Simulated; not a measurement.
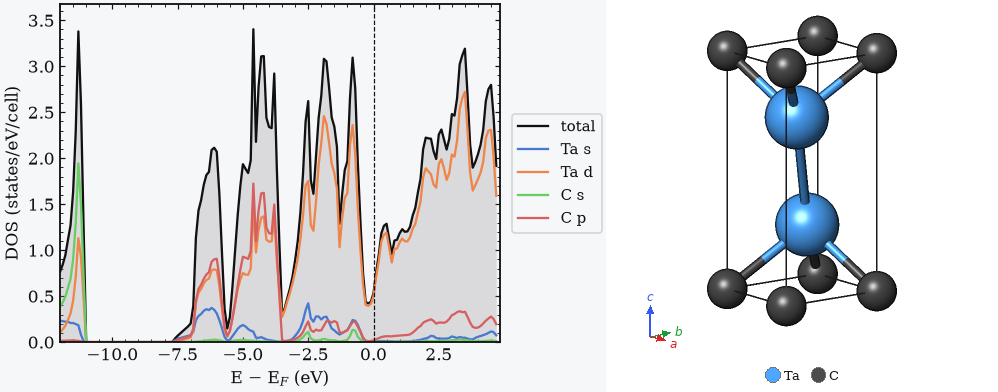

Density of states of CdI2-type Ta2C, space group P-3m1 (No. 164), 3 atoms in the cell (a = 3.106 Å, c = 4.946 Å (hexagonal axes)), beside the structure. Level of theory: PBEsol, PseudoDojo PBEsol, no spin polarisation, no spin-orbit coupling, 10×10×6 k mesh in the self-consistent step, 1116 eV cutoff, tetrahedron occupations. Energies are counted from the Fermi level. The partial curves are projected on Löwdin-orthogonalised atomic shells.

It is a metal. The density of states is about 0.57 per eV and cell at the Fermi level (mean within 0.1 eV) and changes fast nearby: within 0.3 eV it runs from 0.42 to 1.2 per eV and cell. By projected weight, the states within 0.3 eV of the Fermi level are Ta d almost alone.

The density of states comes from the program's own step for it, whose mesh and broadening can differ from those of the self-consistent step. Spin-orbit coupling is left out, which matters for Ta. The cell is at −3 GPa in this functional.

The run behind this (3 atoms in its input) took 34 s (wall time) on 2 threads of Arm Neoverse N1. The host was shared with other jobs. The program was a development build.
